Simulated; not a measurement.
Run report: Al, geometry relaxation (part 1 of 2)

The run: geometry relaxation of Al (slab, 16 atoms in the cell). Method and program: DFT PBE+D3(BJ), scalar-relativistic, plane waves, PAW, no spin polarisation.

The structure derives from an entry of the Crystallography Open Database. The input holds or restrains some coordinates. It belongs to a series of runs on one base structure; here: clean slab, lower planes held. Figures and captions count atoms from 1; the log counts them from 0 in places.

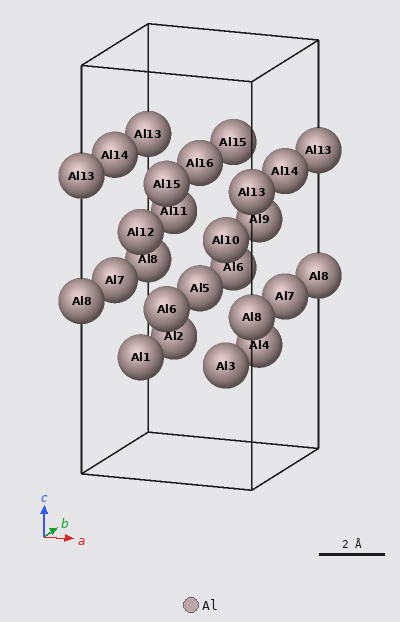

Figure 1. The starting structure (spheres-only view of the cell of the calculation, with the vacuum cut short, seen slightly off an axis; atoms are numbered from 1 in the order of the input). An atom can appear more than once, as a periodic image.

**Key numbers**

| quantity | value |
| --- | --- |
| outcome | converged under the restraints of the input |
| electrons treated | 48 |
| free energy | −8600.1578 eV |
| work function, top face | 4.15 eV |
| work function, bottom face | 4.17 eV |
| Fermi energy | 0.459 eV |
| gap on the k-point mesh | none (metallic) |
| final volume | 697.11 Å³ |
| work function (upper face) | 4.15 eV |
| largest force (length of the vector) at the end, held atoms and coordinates included | 0.142 eV/Å |
| hardware | 2 threads of Arm Neoverse V1, 24 GiB of memory available, shared host |
| wall time | 25 s (CPU time 46 s) |
| peak memory | 0.73 GiB |

The program warns: the exchange-correlation potential is rough where the density is thin.

**The input**
```yaml
crystal:
  lattice:
    - [5.6324246428, 0.0, 0.0]
    - [0.0, 5.6324246428, 0.0]
    - [0.0, 0.0, 21.9740884892]
  atoms:
    - { symbol: Al, position: [0.25, 0.25, 0.3640651581] }
    - { symbol: Al, position: [0.25, 0.75, 0.3640651581] }
    - { symbol: Al, position: [0.75, 0.25, 0.3640651581] }
    - { symbol: Al, position: [0.75, 0.75, 0.3640651581] }
    - { symbol: Al, position: [0.5, 0.5, 0.454688386] }
    - { symbol: Al, position: [0.5, 0.0, 0.454688386] }
    - { symbol: Al, position: [0.0, 0.5, 0.454688386] }
    - { symbol: Al, position: [0.0, 0.0, 0.454688386] }
    - { symbol: Al, position: [0.75, 0.75, 0.545311614] }
    - { symbol: Al, position: [0.75, 0.25, 0.545311614] }
    - { symbol: Al, position: [0.25, 0.75, 0.545311614] }
    - { symbol: Al, position: [0.25, 0.25, 0.545311614] }
    - { symbol: Al, position: [0.0, 0.0, 0.6359348419] }
    - { symbol: Al, position: [0.0, 0.5, 0.6359348419] }
    - { symbol: Al, position: [0.5, 0.0, 0.6359348419] }
    - { symbol: Al, position: [0.5, 0.5, 0.6359348419] }
basis:
  ecutwfc: 420
kpoints:
  mp_grid: { grid: [4, 4, 1] }
hamiltonian:
  xc: pbe
  dispersion: d3bj
scf:
  occupations: { method: gaussian, width: 0.1 }
output:
  forces: true
  eigenvalues: true
  write_density: true
  write_potential: true
  elf: true
  volumetric_format: npy
relax:
  adjacent_minimum: "off"
  f_tol: 0.03
  max_steps: 70
  constraints: [{ sites: [0, 1, 2, 3, 4, 5, 6, 7] }]
efield:
  axis: 3
  dipole_correction: true
  ramp_width: 0.04
```

Command:
```bash
dft run input.yaml --threads 2 --pin off --max-ram 5120MiB --backend cpu --events-out ev --progress --plain --runs-dir out
```

**Log**
```
Engine: dft, aarch64-unknown-linux-gnu
Pseudopotentials: kind: paw
Pseudopotential: Al, paw, valence charge 3, recommended cutoff 420 eV (normal), Al.paw
Functional definition: PBE
  parameter kappa = 0.804
  parameter beta = 0.06672455060314922
  exchange = pbe_x(kappa = kappa, mu = beta*pi^2/3)
  correlation = pbe_c(beta = beta)
Crystal: 16 atoms, lattice volume = 697.111 Å³
Basis set: ecut = 420 eV, 13637 PW (Γ), exchange–correlation on 80×80×300 points (8 copies of the dense FFT grid, shifted against one another)
Bands: 40, of which v1, the nominal top of the filled ones, is band 24 counted from 1 (23 counted from 0)
Symmetry: 32 space group operations
k-points: 6 of 16
Non-local potential: Al, projectors of the file, l = 0: 2, l = 1: 2, l = 2: 1
PAW form: soft (Blöchl's): semilocal exchange-correlation on the pseudo side does not see the compensation charge
PAW one-centre angular grid: Al, 110 points (default); XC on 64 Gauss nodes
Initial density: superposition of atomic densities (neutral atoms: chi_scale 0, normalization atom), corrected by the library's trained network
Initial wavefunctions: pseudopotential atomic-orbital guess
Functional: x = pbe(κ = 0.804, μ = 0.2195149727645171), c = pbe(β = 0.06672455060314922)
SCF iter   1: F=—  HF=-8600.158167 eV  |F-HF|=—  |Δ(HF+E_count)|=         —  Δρ=2.55e-3  dr2=4.77e-1  ethr=1.77e-3  p=0.000 e·Å  D=4.48e-14 V/Å  ΔV_dip=-0.00 eV  dr2_dipole=2.91e-8  V_vac-E_F(+/−)=4.17/4.17 eV  ⟨swp⟩=11.5  Hψ=1500  notcnv=0
efield: sawtooth ramp at fractional position 0.9800 (placed from the atoms, in the widest stretch of the axis that holds none; the zero of the levels goes with the place), width 0.0400; the density the first Hamiltonian is built on has a dipole p = 0.000 e·Å; the dipole correction subtracts the counter field D = 4.48e-14 V/Å, which shifts the + side's vacuum level by -0.00 eV against the − side's; the planar-averaged density in the ramp window peaks in size at 1.3e-5 e/Å³
preconditioner: auto → LDOS  [insulator: Δε(μ)=0.131 eV  Ē_g=6.267 eV  σ=0.100 eV  W_gap=0.61  n_scr=68 (ndim 8)  ℏωp=9.7 eV  f_vac=0.504  D(μ)=6.48/eV (n_scr^D=28)  ε∞_Penn≈3.4  β→1.0]
SCF iter   2: F=—  HF=-8600.101333 eV  |F-HF|=—  |Δ(HF+E_count)|=   5.68e-2  Δρ=9.17e-4  dr2=1.01e-2  ethr=9.94e-4  p=0.000 e·Å  D=6.39e-6 V/Å  ΔV_dip=-0.00 eV  dr2_dipole=3.21e-9  V_vac-E_F(+/−)=4.18/4.18 eV  ⟨swp⟩=1.5  Hψ=303  notcnv=0  defer=34
SCF iter   3: F=—  HF=-8600.102958 eV  |F-HF|=—  |Δ(HF+E_count)|=   1.63e-3  Δρ=1.93e-4  dr2=3.79e-4  ethr=2.11e-5  p=-0.000 e·Å  D=-5.49e-7 V/Å  ΔV_dip=0.00 eV  dr2_dipole=7.91e-9  V_vac-E_F(+/−)=4.17/4.17 eV  ⟨swp⟩=3.0  Hψ=384  notcnv=0  defer=34
SCF iter   4: F=—  HF=-8600.103100 eV  |F-HF|=—  |Δ(HF+E_count)|=   1.42e-4  Δρ=3.92e-5  dr2=4.31e-5  ethr=7.89e-7  p=0.000 e·Å  D=2.56e-7 V/Å  ΔV_dip=-0.00 eV  dr2_dipole=6.04e-10  V_vac-E_F(+/−)=4.17/4.17 eV  ⟨swp⟩=2.7  Hψ=352  notcnv=0  defer=33
iter 5 did not close the SCF: its close was put off for the readings that it lacked (scf_convergence_deferred on its scf_iter line)
SCF iter   5: F=-8600.103106 eV  HF=-8600.103104 eV  |F-HF|=2.50e-6  |Δ(HF+E_count)|=   4.04e-6  Δρ=1.57e-5  dr2=2.78e-6  ethr=8.98e-8  p=-0.000 e·Å  D=-1.35e-7 V/Å  ΔV_dip=0.00 eV  dr2_dipole=9.15e-10  V_vac-E_F(+/−)=4.17/4.17 eV  ⟨swp⟩=2.3  Hψ=333  notcnv=0  defer=33
SCF iter   6: F=-8600.103107 eV  HF=-8600.103107 eV  |F-HF|=1.34e-8  |Δ(HF+E_count)|=   2.87e-6  Δρ=3.64e-6  dr2=3.23e-7  ethr=5.80e-9  p=0.000 e·Å  D=2.12e-7 V/Å  ΔV_dip=-0.00 eV  dr2_dipole=7.26e-10  V_vac-E_F(+/−)=4.17/4.17 eV  ⟨swp⟩=22.8  Hψ=2542  notcnv=0
SCF 1 converged in 6 iterations: F = -8600.103107 eV  dr2 = 3.23e-7
  greatest PAW one-centre occupation: 0.476 electrons in one spin orbital (limit 2), on the Al atom at site 3 (counted from 0), in its partial waves of l = 0
relax step   1: F+E_penalty+E_count = -8600.10310665 eV  Δ(F+E_penalty+E_count) = +0.000e0 eV  max|allowed force component| = 4.092e-1 eV/Å  Δτ_max = 0.0000 Å  (6 SCF iters, dr2 threshold 2.25e-5 eV, accepted)
Initial density: handed on by an earlier stage of this run
Initial wavefunctions: those handed on with the density
iter 1 solved again at ethr=5.74e-4 eV; its pass at ethr=3.10e-3 eV (dr2=2.75e-1 eV) is discarded
SCF iter   1: F=—  HF=-8600.178850 eV  |F-HF|=—  |Δ(HF+E_count)|=         —  Δρ=1.75e-3  dr2=2.67e-1  ethr=5.74e-4  p=0.000 e·Å  D=2.19e-7 V/Å  ΔV_dip=-0.00 eV  dr2_dipole=6.00e-2  V_vac-E_F(+/−)=4.18/4.18 eV  ⟨swp⟩=1.0  Hψ=895  notcnv=0  defer=44
efield: sawtooth ramp at fractional position 0.9800 (handed on by an earlier solve), width 0.0400; the density the first Hamiltonian is built on has a dipole p = 0.000 e·Å; the dipole correction subtracts the counter field D = 2.19e-7 V/Å, which shifts the + side's vacuum level by -0.00 eV against the − side's; the planar-averaged density in the ramp window peaks in size at 1.4e-7 e/Å³
preconditioner: auto → LDOS  [insulator: Δε(μ)=0.131 eV  Ē_g=6.258 eV  σ=0.100 eV  W_gap=0.60  n_scr=68 (ndim 8)  ℏωp=9.7 eV  f_vac=0.503  D(μ)=6.26/eV (n_scr^D=28)  ε∞_Penn≈3.4  β→1.0]
SCF iter   2: F=—  HF=-8600.161279 eV  |F-HF|=—  |Δ(HF+E_count)|=   1.76e-2  Δρ=1.10e-3  dr2=7.59e-2  ethr=5.57e-4  p=-0.001 e·Å  D=-1.46e-4 V/Å  ΔV_dip=0.00 eV  dr2_dipole=7.74e-3  V_vac-E_F(+/−)=4.17/4.17 eV  ⟨swp⟩=2.3  Hψ=326  notcnv=0  defer=44
SCF iter   3: F=—  HF=-8600.153987 eV  |F-HF|=—  |Δ(HF+E_count)|=   7.29e-3  Δρ=2.92e-4  dr2=1.08e-2  ethr=1.58e-4  p=0.004 e·Å  D=9.48e-4 V/Å  ΔV_dip=-0.02 eV  dr2_dipole=2.47e-3  V_vac-E_F(+/−)=4.15/4.17 eV  ⟨swp⟩=2.3  Hψ=328  notcnv=0  defer=44
SCF iter   4: F=—  HF=-8600.153174 eV  |F-HF|=—  |Δ(HF+E_count)|=   8.13e-4  Δρ=6.97e-5  dr2=3.25e-4  ethr=2.25e-5  p=0.004 e·Å  D=9.15e-4 V/Å  ΔV_dip=-0.02 eV  dr2_dipole=6.46e-5  V_vac-E_F(+/−)=4.15/4.17 eV  ⟨swp⟩=1.8  Hψ=274  notcnv=0  defer=44
SCF iter   5: F=—  HF=-8600.153936 eV  |F-HF|=—  |Δ(HF+E_count)|=   7.62e-4  Δρ=1.49e-5  dr2=6.03e-6  ethr=6.77e-7  p=0.004 e·Å  D=9.14e-4 V/Å  ΔV_dip=-0.02 eV  dr2_dipole=2.35e-6  V_vac-E_F(+/−)=4.15/4.17 eV  ⟨swp⟩=2.3  Hψ=366  notcnv=0  defer=45
SCF iter   6: F=-8600.153935 eV  HF=-8600.153937 eV  |F-HF|=2.73e-6  |Δ(HF+E_count)|=   1.61e-6  Δρ=5.21e-6  dr2=2.64e-6  ethr=1.26e-8  p=0.004 e·Å  D=9.43e-4 V/Å  ΔV_dip=-0.02 eV  dr2_dipole=4.99e-7  V_vac-E_F(+/−)=4.15/4.17 eV  ⟨swp⟩=22.7  Hψ=2457  notcnv=0
SCF 2 converged in 6 iterations: F = -8600.153935 eV  dr2 = 2.64e-6
  greatest PAW one-centre occupation: 0.478 electrons in one spin orbital (limit 2), on the Al atom at site 15 (counted from 0), in its partial waves of l = 0
relax step   2: F+E_penalty+E_count = -8600.15393458 eV  Δ(F+E_penalty+E_count) = -5.083e-2 eV  max|allowed force component| = 9.676e-2 eV/Å  Δτ_max = 0.0878 Å  (6 SCF iters, dr2 threshold 1.05e-5 eV, accepted)
SCF iter   1: F=—  HF=-8600.158124 eV  |F-HF|=—  |Δ(HF+E_count)|=         —  Δρ=4.04e-4  dr2=9.41e-3  ethr=5.96e-4  p=0.004 e·Å  D=9.43e-4 V/Å  ΔV_dip=-0.02 eV  dr2_dipole=1.78e-3  V_vac-E_F(+/−)=4.15/4.17 eV  ⟨swp⟩=2.3  Hψ=486  notcnv=0  defer=44
efield: sawtooth ramp at fractional position 0.9800 (handed on by an earlier solve), width 0.0400; the density the first Hamiltonian is built on has a dipole p = 0.004 e·Å; the dipole correction subtracts the counter field D = 9.43e-4 V/Å, which shifts the + side's vacuum level by -0.02 eV against the − side's; the planar-averaged density in the ramp window peaks in size at 2.4e-7 e/Å³
preconditioner: auto → LDOS  [metal: Δε(μ)=0.094 eV  Ē_g=6.234 eV  σ=0.100 eV  W_gap=0.47  n_scr=68 (ndim 8)  ℏωp=9.7 eV  f_vac=0.502  D(μ)=8.07/eV (n_scr^D=38)  β→1.0]
SCF iter   2: F=—  HF=-8600.157155 eV  |F-HF|=—  |Δ(HF+E_count)|=   9.69e-4  Δρ=1.19e-4  dr2=1.19e-3  ethr=1.96e-5  p=0.004 e·Å  D=1.05e-3 V/Å  ΔV_dip=-0.02 eV  dr2_dipole=3.76e-4  V_vac-E_F(+/−)=4.15/4.17 eV  ⟨swp⟩=2.3  Hψ=398  notcnv=0  defer=44
SCF iter   3: F=—  HF=-8600.157133 eV  |F-HF|=—  |Δ(HF+E_count)|=   2.18e-5  Δρ=6.86e-5  dr2=1.35e-4  ethr=2.48e-6  p=0.004 e·Å  D=9.63e-4 V/Å  ΔV_dip=-0.02 eV  dr2_dipole=2.52e-6  V_vac-E_F(+/−)=4.15/4.17 eV  ⟨swp⟩=2.2  Hψ=288  notcnv=0  defer=44
SCF iter   4: F=—  HF=-8600.157122 eV  |F-HF|=—  |Δ(HF+E_count)|=   1.03e-5  Δρ=1.20e-5  dr2=1.48e-5  ethr=2.82e-7  p=0.004 e·Å  D=9.33e-4 V/Å  ΔV_dip=-0.02 eV  dr2_dipole=5.35e-6  V_vac-E_F(+/−)=4.15/4.17 eV  ⟨swp⟩=2.5  Hψ=324  notcnv=0  defer=44
SCF iter   5: F=—  HF=-8600.157781 eV  |F-HF|=—  |Δ(HF+E_count)|=   6.58e-4  Δρ=3.89e-6  dr2=3.81e-7  ethr=3.08e-8  p=0.004 e·Å  D=9.29e-4 V/Å  ΔV_dip=-0.02 eV  dr2_dipole=8.33e-8  V_vac-E_F(+/−)=4.15/4.17 eV  ⟨swp⟩=2.2  Hψ=340  notcnv=0  defer=44
SCF iter   6: F=-8600.157781 eV  HF=-8600.157781 eV  |F-HF|=4.56e-8  |Δ(HF+E_count)|=   1.45e-7  Δρ=1.17e-6  dr2=7.36e-8  ethr=2.08e-10  p=0.004 e·Å  D=9.25e-4 V/Å  ΔV_dip=-0.02 eV  dr2_dipole=2.32e-8  V_vac-E_F(+/−)=4.15/4.17 eV  ⟨swp⟩=19.5  Hψ=2190  notcnv=0
SCF 3 converged in 6 iterations: F = -8600.157781 eV  dr2 = 7.36e-8
relax step   3: F+E_penalty+E_count = -8600.15778072 eV  Δ(F+E_penalty+E_count) = -3.846e-3 eV  max|allowed force component| = 1.112e-2 eV/Å  Δτ_max = 0.0217 Å  (6 SCF iters, accepted)
```

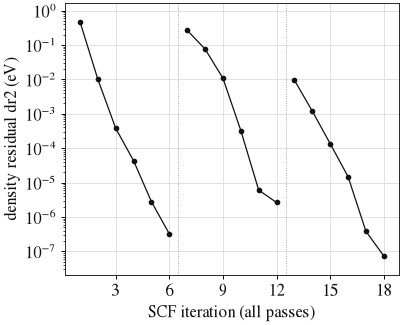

Figure 2. Convergence of the self-consistent field: density residual dr2 against the SCF iteration. The dotted lines part the SCF passes of the relaxation: geometry steps, rejected trials and re-solves on a re-selected basis. The passes take 6, 6 and 6 iterations.

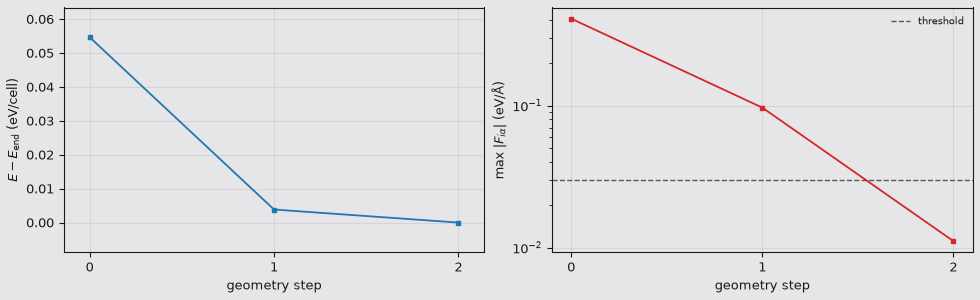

Figure 3. Progress of the restrained relaxation, step by step (the first geometry is step 0 here and step 1 in the log).

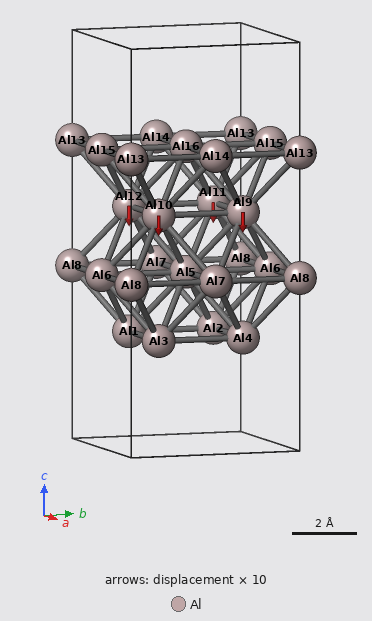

Figure 4. The starting structure with the displacements as red arrows, magnified 10 times (ball-and-stick view of the cell of the calculation, with the vacuum cut short, seen slightly off an axis). The largest moves, 0.066 Å, are those of Al9, Al10, Al11 and Al12. The cell doesn't change. Among the contacts that change: Al10–Al13 2.816 → 2.864 Å, Al5–Al10 2.816 → 2.770 Å. After 2 geometry steps the energy has fallen by 54.7 meV per cell of the calculation. Largest force component left free by the constraints: 0.41 eV/Å at the start, 0.011 eV/Å at the end. (Atoms are counted from 1 in the order of the input.)
